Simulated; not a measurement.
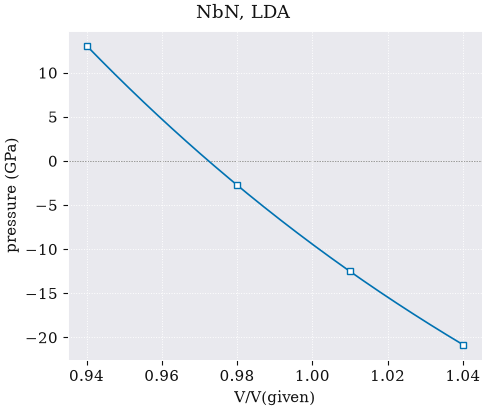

Figure. Pressure against V/V(given) for NbN, space group P6_3/mmc (No. 194).

V(given) is 10.56 Å³/atom.

The pressure falls from 13.1 GPa at V/V(given) 0.94 to −20.8 GPa at 1.04, and changes sign near 0.97.

Computed with an electronic-structure code: periodic Kohn-Sham DFT of a crystal at fixed atoms, scaled to the stated factor times the given cell; pressure positive in compression. Level: LDA.

| setting | value |
| --- | --- |
| method | all-electron PAW |
| relativity | scalar |
| k mesh | 13×13×6 |
| occupations | Fermi–Dirac |
| smearing width | 0.03 eV |
| nucleus | Gaussian |

The given structure:
```yaml
crystal:
  lattice:
    - [2.96700, 0.00000, 0.00000]
    - [-1.48350, 2.56950, 0.00000]
    - [0.00000, 0.00000, 5.53800]
  atoms:
    - { symbol: Nb, position: [0.33333, 0.66667, 0.25000] }
    - { symbol: Nb, position: [0.66667, 0.33333, 0.75000] }
    - { symbol: N, position: [0.00000, 0.00000, 0.00000] }
    - { symbol: N, position: [0.00000, 0.00000, 0.50000] }
```

Note: field gradient without spin-orbit coupling on heavy atoms; no gap: field gradients move with the k mesh; the atomic fractions, and in a volume scan the shape, are frozen while scaling, which makes layered, chain and framework solids too stiff.

Time and hardware: 4 timed runs behind this (inputs of 4 atoms) needed 23 to 27 s of wall time each, on one thread of Arm Neoverse V1. Launch command: `dft run input.yaml --threads 1 --pin off --max-ram 4096MiB --backend cpu --events-out ev --progress --plain --runs-dir out`. The hosts were shared with other jobs. The program was a development build.
